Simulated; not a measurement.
```
Ta N
1.0
     3.08911    0.00000    0.00000
    -1.54456    2.67525    0.00000
     0.00000    0.00000    4.83251
Ta N
2 1
Direct
  0.33333 0.66667 0.25157
  0.66667 0.33333 0.74843
  0.00000 0.00000 0.00000
```

Space group P-3m1; a cell that goes back to a database of computed crystals (as listed there, or changed since), not necessarily the ambient phase.

All numbers below come from an electronic-structure code, Kohn-Sham DFT of a periodic cell, HSE06, built-in PAW.

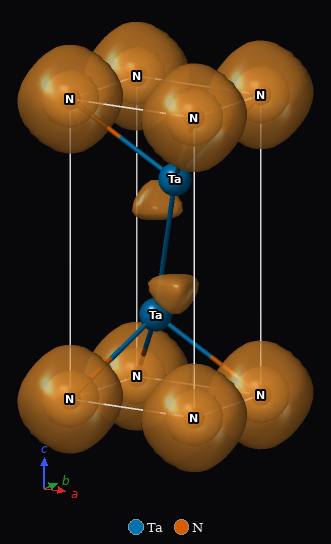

Ta2N. Isosurface of the electron localisation function at 0.7 (orange), seen slightly off an axis. Core shells and regions of very low density are left out. Sticks mark near contacts.

Core electrons are frozen (PAW), and the valence fields are smoothed inside the atomic spheres.

Describe the localisation domains.

The surface consists of one region wrapped around N (its valence shell) and two pockets between the atoms, centred on no nucleus (multi-centre or interstitial), counted in one cell of 3 atoms. Any copies at cell faces, edges or corners count once.

Values along some short contacts:
Ta–N (2.16 Å): the ELF peaks at about 0.80 in the valence shell of N, 0.6 Å from its nucleus, and drops to about 0.15 between the two atoms; no localised pair shows between them. Ta–Ta (2.99 Å): the ELF is about 0.35 at the midpoint.

Cost: the HSE06 cell relaxation behind this (3 atoms in its input) took 3 min (wall time) on one NVIDIA H100 GPU, with 2 threads of AMD EPYC 7R13 (Zen 3). The host was shared with other jobs. The program was a development build.
